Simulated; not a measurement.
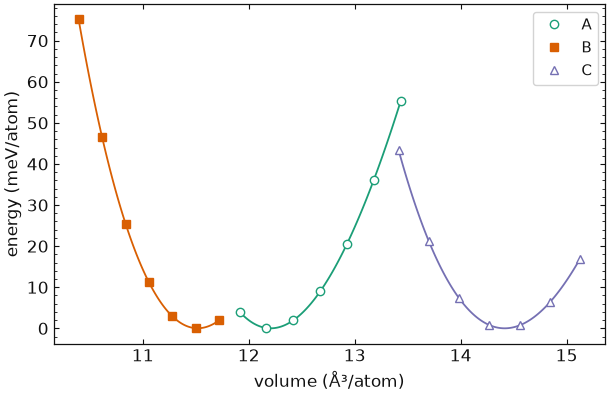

The figure shows the energy against volume, with one curve for each compound, for CoPd₃, GaFe₃ and GaNi₃ (all in space group Pm-3m (No. 221)). The labels are replaced by letters.

Calculation: plane-wave DFT, collinear spins; energies at scaled volumes of the given cell, shape and fractions fixed, counted from the fit's minimum, third-order Birch-Murnaghan fit. Level: PBE, collinear spin.

```tsv
setting	value
occupations	Fermi–Dirac
smearing width	0.05 eV
potentials	built-in PAW
wave cutoff	420 eV
density cutoff	1680 eV
```

### Which letter stands for which compound?

A: GaFe3; B: GaNi3; C: CoPd3.

Cost: 3 timed runs behind this (PBE equation of state) needed 26 to 62 s of wall time each, on 2 threads of Arm Neoverse V2 or Intel Xeon Platinum 8375C (Ice Lake). Shared hosts; development build.
